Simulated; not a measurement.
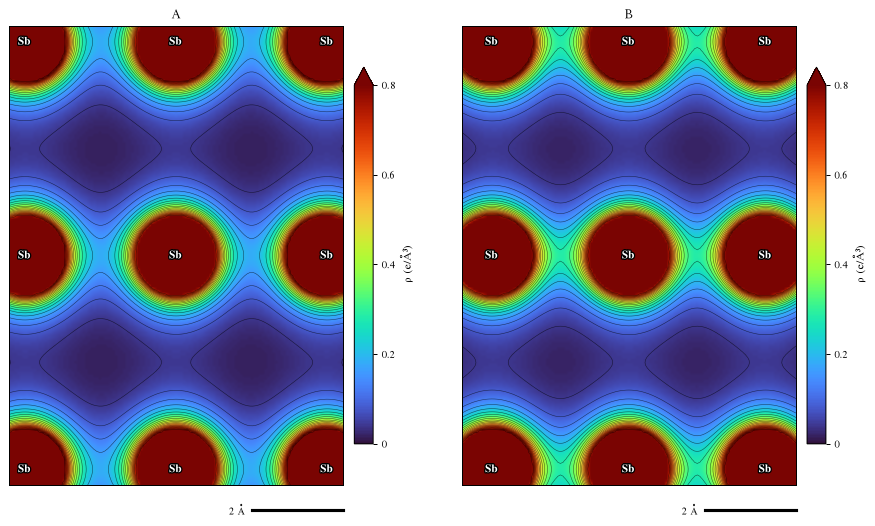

Sb. The valence charge density (pseudo) of two cells that differ in size and shape, on the (11̄0) plane of each (indices in the axes of the calculation cell), at one length scale and on one colour scale; one has 33.0 and the other 36.5 Å³ an atom.

Computed without spin polarisation.

Level of theory: DFT PBEsol, scalar-relativistic, plane waves, PAW.

Core electrons are frozen (PAW), and the valence fields are smoothed inside the atomic spheres.

Q: Which is the denser cell? Describe the effect of the change.

A: Panel B is the smaller cell, by 10 % in volume. From the larger cell to the smaller, the shortest Sb–Sb contact goes from 3.32 to 3.00 Å, and the density at its midpoint from 0.18 to 0.29 e/Å³; the pressure goes from −9 to −6 GPa.

Timing: of two timed runs behind this (PBEsol single point), the shorter took 5.6 s of wall time and the longer 13 s, on one thread of Arm Neoverse V1. The hosts were shared, and the program was a development build.
